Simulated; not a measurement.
InHg: several calculations on one system

Part 1: Relaxation

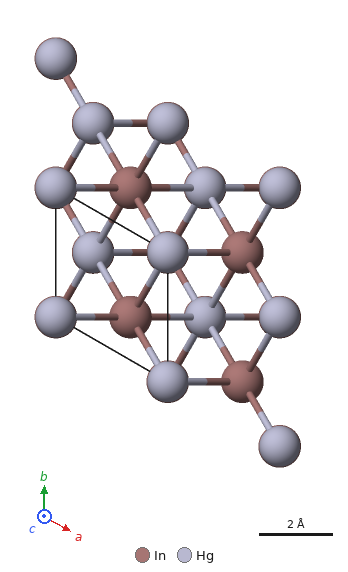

This is the input geometry for a relaxation of solid InHg (set up in R-3m). A ball-and-stick model of the conventional cell (3 times the calculation's cell), repeated 2 × 2 × 1 with one cell outlined, seen along the c axis. Lengths and directions refer to the drawn axes.

The calculation used DFT PBE, scalar-relativistic, plane waves, PAW.

Input
```yaml
crystal:
  lattice:
    - [1.7860015713, 1.031148488, 4.38933]
    - [-1.7860015713, 1.031148488, 4.38933]
    - [0.0, -2.062296976, 4.38933]
  atoms:
    - { symbol: In, position: [0.5, 0.5, 0.5] }
    - { symbol: Hg, position: [0.0, 0.0, 0.0] }
basis:
  ecutwfc: 420
kpoints:
  mp_grid: { grid: [15, 15, 15] }
hamiltonian:
  xc: pbe
scf:
  occupations: { method: gaussian, width: 0.1 }
output:
  forces: true
  stress: true
  eigenvalues: true
relax:
  adjacent_minimum: "off"
  f_tol: 0.005
  max_steps: 80
  cell: { stress_tol: 0.05 }
```

Question: Predict the outcome.

Answer: The energy falls by 75.3 meV per cell of the calculation in 4 accepted moves (5 points after the start). All forces vanish by symmetry, so only the cell relaxes. Pressure: 4.53 GPa at the start and −0.01 GPa at the end. At 1 point the geometry stayed and the basis and grid were re-selected for the new cell (energy shift of 1.4 meV per cell of the calculation at most each time). No atom moves by more than 0.005 Å relative to the cell. The drawn cell changes as follows: a = b 3.572 → 3.771 Å (+5.6 %), c 13.168 → 13.319 Å (+1.2 %); the volume changes by +12.7 %. Some distances before and after: In1–Hg2 3.012 → 3.109 Å. The space group stays R-3m (No. 166).

The end point in the same view:

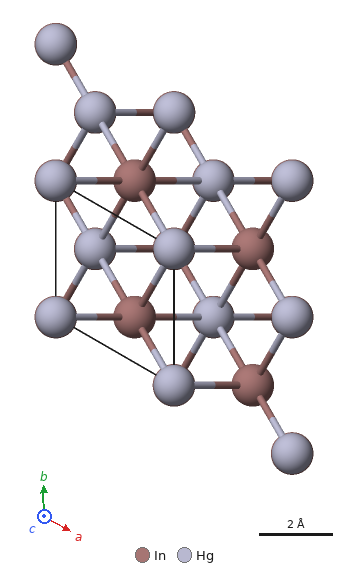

Part 2: Relaxation

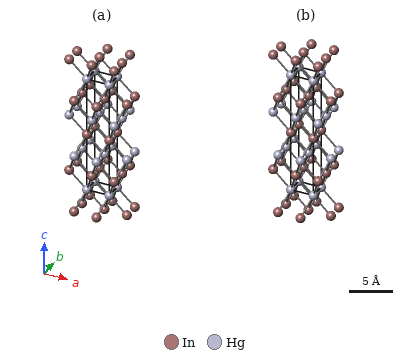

The structure of crystalline InHg (set up in R-3m) before (left) and after (right) a relaxation, at one scale.

Style: ball-and-stick. Shown: the cell of the calculation, slightly off an axis.

Case: biaxial strain in the a-b plane of -2.0 %; c and atoms relaxed.

Theory: DFT PBE, scalar-relativistic, plane waves, PAW. Settings: plane-wave cutoff 420 eV; k-point mesh 12 × 12 × 4; occupations gaussian; smearing width 0.1 eV; no spin polarisation; cell relaxed at fixed a, b, gamma; force threshold 0.008 eV/Å; at most 40 steps.

What changed between the two?

Answer. The atoms keep their places relative to the cell (all moves are under 0.005 Å). Cell: a = b unchanged at 3.695 Å, c 13.479 → 13.960 Å (+3.6 %). Volume +3.6 %. Some distances before and after: Hg–In 3.098 → 3.157 Å. The space group stays R-3m (No. 166). After 5 accepted moves (6 points after the start) the energy has fallen by 13.5 meV per cell of the calculation. All forces vanish by symmetry, so only the cell relaxes. Pressure: 0.67 GPa at the start and −0.23 GPa at the end. The SCF was repeated once at an unchanged geometry on a basis and grid sized afresh for the cell, which shifted the energy by 1.5 meV per cell of the calculation at most.

Part 3: Series

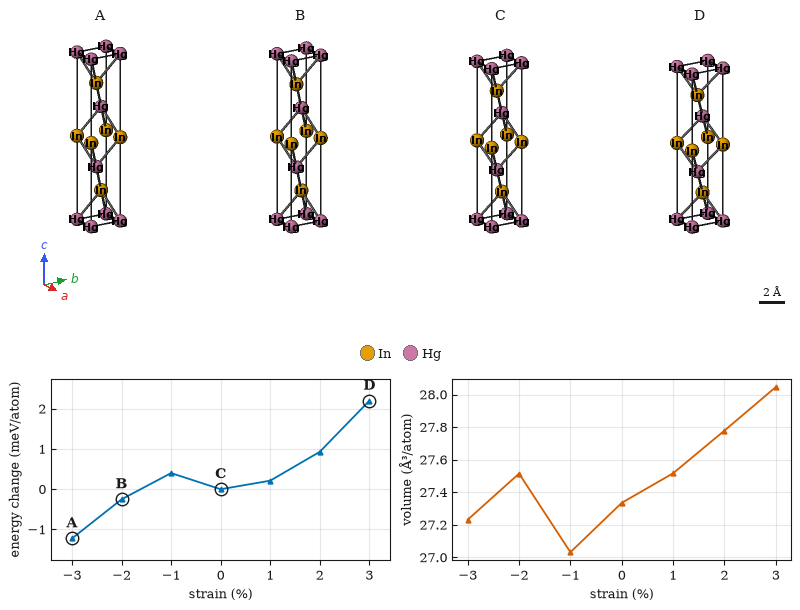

Members of a series of calculations on solid InHg (set up in R-3m), marked on the first curve. Style: ball-and-stick. Shown: the cell of the calculation, slightly off an axis.

Method: DFT PBE, scalar-relativistic, plane waves, PAW. Settings: plane-wave cutoff 420 eV; k-point mesh 12 × 12 × 4; occupations gaussian; smearing width 0.1 eV; no spin polarisation.

Q: Describe the series.

A: Biaxial strain in the a–b plane, c and atoms relaxed. A (strain −3.0 %): energy change −1.2 meV/atom, volume 27.23 Å³ per atom. B (strain −2.0 %): energy change −0.3 meV/atom, volume 27.51 Å³ per atom. C (strain 0.0 %): energy change 0.0 meV/atom, volume 27.34 Å³ per atom. D (strain 3.0 %): energy change 2.2 meV/atom, volume 28.05 Å³ per atom. The rest compares A with D. The drawn cell changes as follows: a = b 3.658 → 3.884 Å (+6.2 %), c 14.102 → 12.881 Å (−8.7 %); the volume changes by +3.0 %. Among the bonded contacts that change: Hg–In 3.160 → 3.104 Å.

Wall-clock times, where recorded: PBE single point (6 atoms), 24 s; PBE cell relaxation (7 runs, 2 to 6 atoms), 34 to 62 s each. They ran on one thread of Arm Neoverse V2 (where recorded). Launch command of the longest: `dft run input.yaml --threads 1 --pin off --max-ram 2560MiB --backend cpu --events-out ev --progress --plain --runs-dir out`. The times give a sense of scale, and aren't a controlled comparison. Some hosts were shared, and the program was a development build.
